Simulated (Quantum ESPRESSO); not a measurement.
## Energy of Lu along an even scaling of the cell

System: Lu (2 atoms in the cell).
Method: Kohn-Sham DFT of a periodic cell, PBE, SSSP 1.3 efficiency PBE, no spin polarisation (Quantum ESPRESSO 7.5).

The 7 runs differ only in the geometry, by an even scaling of the cell at fixed fractional positions. The structure derives from an entry of the Crystallography Open Database.

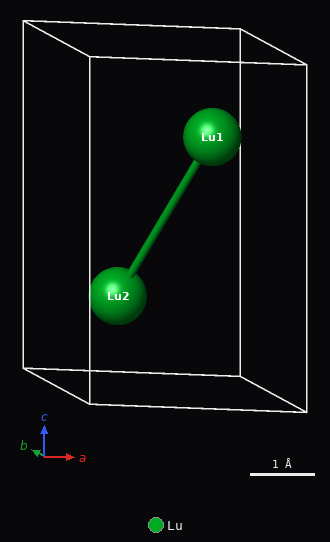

Figure 1. The structure of run 4 (ball-and-stick view of the cell of the calculation, seen slightly off an axis; atoms are numbered from 1 in the order of the input).

**Input of run 4**
```
&CONTROL
  calculation = 'scf'
  prefix = 'pwscf'
  outdir = './tmp'
  pseudo_dir = './pseudo'
  tprnfor = .true.
  tstress = .true.
  disk_io = 'low'
/
&SYSTEM
  ibrav = 0
  nat = 2
  ntyp = 1
  ecutwfc = 55
  ecutrho = 440
  nbnd = 34
  occupations = 'smearing'
  smearing = 'fd'
  degauss = 0.00367493
/
&ELECTRONS
  conv_thr = 4d-10
  electron_maxstep = 120
  mixing_beta = 0.5
/
ATOMIC_SPECIES
Lu   174.9668 Lu.paw.z_25.atompaw.wentzcovitch.v1.2.upf
CELL_PARAMETERS angstrom
   3.5031000000    0.0000000000    0.0000000000
  -1.7515500000    3.0337735920    0.0000000000
   0.0000000000    0.0000000000    5.5509000000
ATOMIC_POSITIONS crystal
Lu     0.6666666667    0.3333333333    0.7500000000
Lu     0.3333333333    0.6666666667    0.2500000000
K_POINTS automatic
9 9 5 0 0 0
```

**File pp_density.in of run 4**
```
&INPUTPP
  prefix = 'pwscf'
  outdir = './tmp'
  filplot = 'density.dat'
  plot_num = 0
/
&PLOT
  nfile = 1
  filepp(1) = 'density.dat'
  iflag = 3
  output_format = 6
  fileout = 'density.cube'
/
```

**File pp_potential.in of run 4**
```
&INPUTPP
  prefix = 'pwscf'
  outdir = './tmp'
  filplot = 'potential.dat'
  plot_num = 11
/
&PLOT
  nfile = 1
  filepp(1) = 'potential.dat'
  iflag = 3
  output_format = 6
  fileout = 'potential.cube'
/
```

Command:
```bash
OMP_NUM_THREADS=1 pw.x -in pw.in > pw.out
OMP_NUM_THREADS=1 pp.x -in pp_density.in > pp_density.out
OMP_NUM_THREADS=1 pp.x -in pp_potential.in > pp_potential.out
```

Lattice vectors (Å) and fractional positions of run 4:
```
   3.503100    0.000000    0.000000
  -1.751550    3.033774    0.000000
   0.000000    0.000000    5.550900
Lu  0.666667  0.333333  0.750000
Lu  0.333333  0.666667  0.250000
```

Run 2 has the same physical settings and fractional positions; its lattice vectors (Å) are:
```
   3.455755    0.000000    0.000000
  -1.727878    2.992772    0.000000
   0.000000    0.000000    5.475879
```

**Results, with one run withheld**

| run | volume per atom (Å³) | free energy per atom, from the lowest run given (meV) | pressure (GPa) |
| --- | --- | --- | --- |
| 1 | 27.727 | 10.76 | 2.26 |
| 2 | 28.317 | ? | ? |
| 3 | 28.906 | 0.00 | 0.48 |
| 4 | 29.496 | 0.17 | −0.57 |
| 5 | 30.086 | 3.60 | −1.32 |
| 6 | 30.676 | 10.07 | −2.26 |
| 7 | 31.266 | 19.30 | −3.07 |

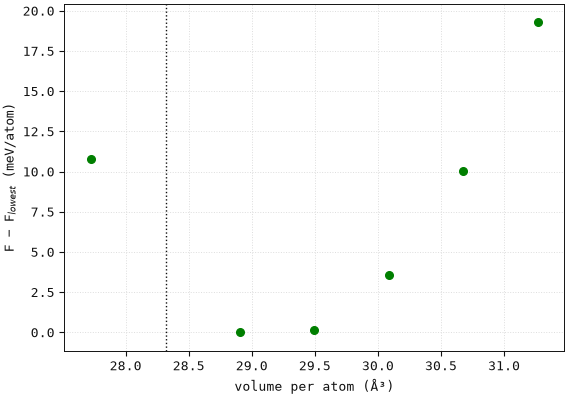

Figure 2. Free energy per atom of the runs given; the dotted line marks run 2.

Estimate the energy of run 2 from the others.

A cubic polynomial in V^(−2/3) (the Birch–Murnaghan form), fitted to the 6 runs given, misses them by at most 0.01 meV per atom. With x = V^(−2/3) − 0.10438 Å⁻², it reads F = 0.76992 − 1960.9 x + 8.6131e+05 x² − 2.919e+06 x³ (meV per atom). At run 2 it gives 3.43 meV per atom, and the run itself gives 3.42. The slope of the fit gives a pressure −dF/dV of 1.45 GPa there, and the run prints 1.20 GPa. The two needn't agree exactly: the fit is approximate, and the printed stress carries an error of its own. The fit has its minimum at 29.172 Å³ per atom, where V d²F/dV² gives 46.3 GPa. Cell shape and fractional positions are held, so this is the stiffness under even scaling; the relaxed bulk modulus wasn't computed.

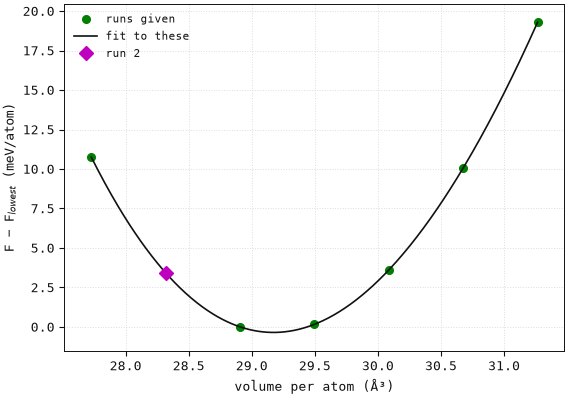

Figure 3. The fit and the withheld run.

**Some lines of the output (run 2)**
```
[...]
     unit-cell volume          =     382.1791 (a.u.)^3
     number of k points=    36  Fermi-Dirac smearing, width (Ry)=  0.0037
     total energy              =   -2160.32416579 Ry
     total energy              =   -2160.33155922 Ry
     total energy              =   -2160.33275537 Ry
     total energy              =   -2160.33280245 Ry
     total energy              =   -2160.33279640 Ry
     total energy              =   -2160.33281544 Ry
     total energy              =   -2160.33281879 Ry
     the Fermi energy is    14.6585 ev
!    total energy              =   -2160.33281879 Ry
     The total energy is F=E-TS. E is the sum of the following terms:
     Computing stress (Cartesian axis) and pressure
          total   stress  (Ry/bohr**3)                   (kbar)     P=       12.02
```

Cost: 7 timed runs behind this (PBE single point; inputs of 2 atoms) needed 88 s to 1.8 min of wall time each (median 94 s), on one thread of Arm Neoverse V1. The hosts were shared, so the times are rough.
